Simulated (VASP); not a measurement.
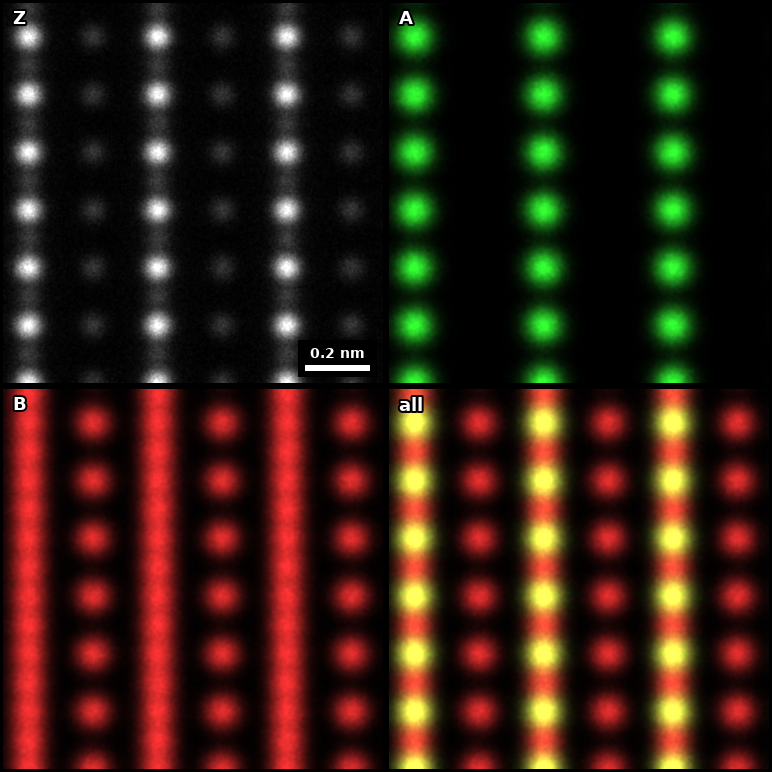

ScF3 (Pm-3m, No. 221) along [210]. Panel Z: Simulation: incoherent imaging, intensity Z^1.7 per atom, probe width 0.62 Å, thin sample. The probe carries 15 % of its weight in a tail 2.5 times as wide. Shot noise was added. The other panels are simulated element maps (the number of atoms of one element along the beam, blurred by 0.9 Å, with counting noise; each on its own scale, no channelling); the last overlays them. Atomic positions: the end point of a relaxation with VASP Kohn-Sham DFT of a periodic cell, RPBE with D4, VASP PAW PBE potentials, recommended (VASP 6.6.1).

Space group Pm-3m (No. 221). a = 4.079 Å, b = 4.079 Å, c = 4.079 Å, α = 90.00°, β = 90.00°, γ = 90.00°
```tsv
atom	site	symmetry	x	y	z
Sc	1a	m-3m	0.0000	0.0000	0.0000
F	3d	4/mm.m	0.0000	0.0000	0.5000
```

> Which element does each lettered map show?

A: Sc, B: F. The projected cell (1.82 × 4.08 Å, 90°) holds 3 columns: 2 of F and 1 of Sc + F. Columns shared by several elements: Sc + F.

Cost: the RPBE+D4 cell relaxation behind this (4 atoms in its input) needed 46 s on one MPI rank of Intel Xeon Platinum 8488C (Sapphire Rapids). Command: `mpirun -np 1 vasp_std > vasp.out`. The host was shared, so the time is rough.
